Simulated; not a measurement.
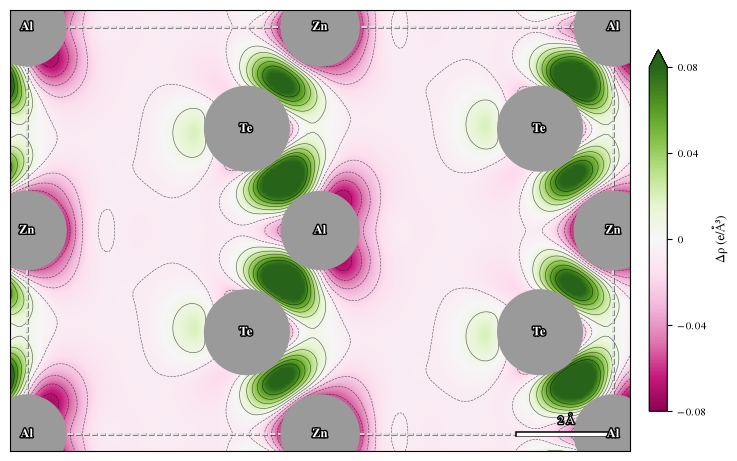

*Al2ZnTe4. Density of the crystal less the sum of free-atom densities: a map on the (11̄0) plane of the conventional cell, with grey discs over the atomic cores. Cores are masked to 0.8 Å (Al), 0.8 Å (Zn) and 0.9 Å (Te).*

Space group I-4; not relaxed (largest force 0.8 eV/Å); the calculation finds a residual pressure of about 4 GPa at this fixed cell.

These are results of an electronic-structure code, DFT r2SCAN, scalar-relativistic, plane waves, PAW, not measurements.

In a PAW calculation such maps are meaningful between the atoms, not at the nuclei.

```
Al Zn Te
1.0
     0.00000   -5.91600    0.00000
     5.91600    0.00000    0.00000
     0.00000    0.00000   12.05000
Al Zn Te
4 2 8
Cartesian
  2.9580 -2.9580 0.0000
  0.0000 0.0000 6.0250
  0.0000 -2.9580 3.0125
  2.9580 0.0000 9.0375
  0.0000 0.0000 0.0000
  2.9580 -2.9580 6.0250
  1.4790 -4.4370 1.5063
  4.4370 -1.4790 7.5312
  4.4370 -4.4370 4.5188
  1.4790 -1.4790 10.5438
  4.4370 -1.4790 1.5063
  1.4790 -4.4370 7.5312
  1.4790 -1.4790 4.5188
  4.4370 -4.4370 10.5438
```

> Describe the bonding charge.

Al–Te (2.58 Å): Δρ is +0.13 e/Å³ at the midpoint, where it peaks: bond charge of a polar bond.
Te–Zn (2.58 Å): Δρ is +0.09 e/Å³ at the midpoint, where it peaks: bond charge of a polar bond.
Over the whole cell, outside the masked cores, the largest gain, 0.14 e/Å³, lies 1.3 Å from an aluminium nucleus and 1.3 Å from a tellurium one, and the largest loss lies at the edge of the masked core of Al.
The rearranged charge, half the integral of |Δρ|, is about 0.24 e an atom.
Bader charges: Al +2.05, Zn +0.59 and Te −1.17 e.

> Does the calculation give a gap?

It is gapped, with a Kohn–Sham gap of 2.3 eV on the k-point mesh.

Timing: the run behind this (7 atoms in its input) took 2.5 min on 2 threads of Arm Neoverse N1, with a peak memory of 0.99 GiB. Launch command: `dft run input.yaml --threads 2 --pin off --max-ram 4096MiB --backend cpu --events-out ev --progress --plain --runs-dir out`. The host was shared with other jobs. The program was a development build.
